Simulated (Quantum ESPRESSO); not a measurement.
System: CdO (space group P6_3mc).

Calculation (Quantum ESPRESSO 7.5): plane-wave DFT, no spin polarisation; energies at scaled volumes of the given cell, shape and fractions fixed, counted from the fit's minimum, third-order Birch-Murnaghan fit. All runs: no spin polarisation.

k mesh 8×8×5; occupations Fermi–Dirac; smearing width 0.05 eV; wave cutoff 612.3 eV; density cutoff 4898 eV.

Settings that differ: PBEsol: potentials GBRV-1.5-PBEsol; LDA: potentials GBRV-1.5-LDA.

Predict the pressure against volume, with one curve for each functional. The cases: PBEsol; LDA.

The fitted equilibrium volumes, smallest first, are LDA 15.66, PBEsol 16.25 Å³/atom. The fitted bulk moduli, smallest first, are PBEsol 105.3, LDA 117.7 GPa. For PBEsol, the pressure falls from 5.63 GPa at volume 15.48 Å³/atom to −6.45 GPa at 17.46 Å³/atom, and changes sign near 16.24 Å³/atom. For LDA, the pressure falls from 1.28 GPa at volume 15.48 Å³/atom to −10.02 GPa at 17.46 Å³/atom, and changes sign near 15.65 Å³/atom.

PBEsol:
| volume (Å³/atom) | pressure (GPa) |
| --- | --- |
| 15.48 | 5.63 |
| 15.81 | 3.00 |
| 16.14 | 0.65 |
| 16.47 | −1.44 |
| 16.80 | −3.31 |
| 17.13 | −4.97 |
| 17.46 | −6.45 |

LDA:
| volume (Å³/atom) | pressure (GPa) |
| --- | --- |
| 15.48 | 1.28 |
| 15.81 | −1.21 |
| 16.14 | −3.42 |
| 16.47 | −5.38 |
| 16.80 | −7.12 |
| 17.13 | −8.66 |
| 17.46 | −10.02 |

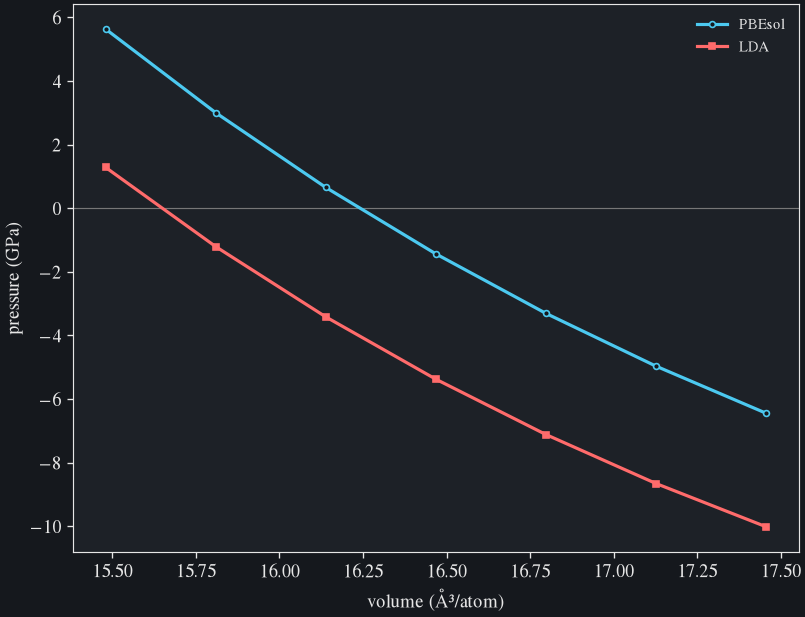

Note: the atomic fractions, and in a volume scan the shape, are frozen while scaling, which makes layered, chain and framework solids too stiff.

Wall time of the runs with 4 atoms in the input: LDA single point (7 runs), 18 to 21 s each; PBEsol single point (7 runs), 19 to 21 s each; LDA equation of state, 2.3 min; PBEsol equation of state, 2.3 min. They ran on 2 MPI ranks of Arm Neoverse V1. Launch command: `OMP_NUM_THREADS=1 mpirun -n 2 pw.x -nk 2 -in pw.in > pw.out`. The times give a sense of scale, and aren't a controlled comparison. The hosts were shared, so the times are rough.
